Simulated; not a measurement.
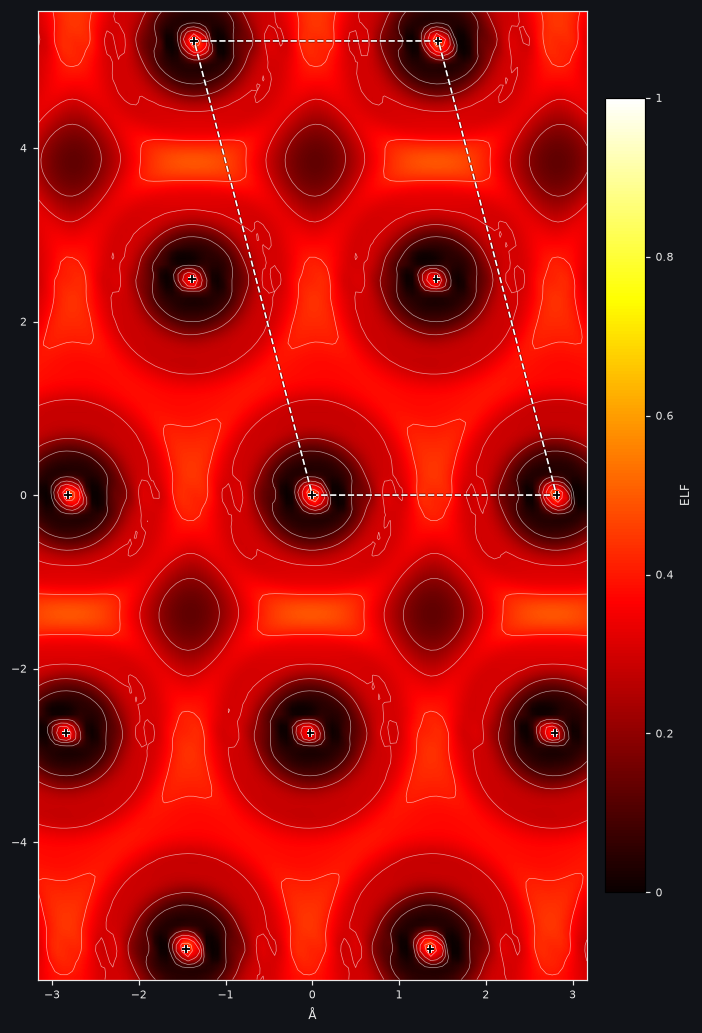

The electron localisation function on a plane through atoms (crosses mark nuclei in the plane).

Method: Kohn-Sham DFT of a periodic cell, PBEsol, built-in PAW.

Candidates:
A. Ni, a = 2.45 Å, b = 2.45 Å, c = 4.07 Å, α = 90.00°, β = 90.00°, γ = 120.00°. Space group P6₃/mmc; a cell that goes back to a database of computed crystals (as listed there, or changed since), not necessarily the ambient phase; computed pressure about −3 GPa in this cell; spin-polarised.
B. CoSi2, a = 5.25 Å, b = 5.25 Å, c = 5.25 Å, α = 90.00°, β = 90.00°, γ = 90.00°. Space group Fm-3m; computed pressure about 8 GPa in this cell; the program warned that a starting moment wasn't kept; spin-polarised, but the moments vanished.
C. Ga, a = 2.81 Å, b = 3.32 Å, c = 4.27 Å, α = 90.00°, β = 108.61°, γ = 90.00°. Space group P2₁/m; a cell that goes back to a database of computed crystals (as listed there, or changed since), not necessarily the ambient phase; computed pressure about −3 GPa in this cell.

Q: Which system is this?

A: Candidate C: Ga on the (011̄) plane of the conventional cell, which holds Ga. Ga–Ga (2.75 Å): the ELF is about 0.50 at the midpoint. Ga–Ga (2.81 Å): the ELF is about 0.40 at the midpoint.

Timing: 3 timed runs behind this (PBEsol single point; inputs of 2 to 3 atoms) took 1.6 to 9.4 s of wall time each, on 1 to 2 threads of Intel Xeon 6975P-C (Granite Rapids) or Intel Xeon at 2.3 GHz. The hosts were shared with other jobs. The program was a development build.
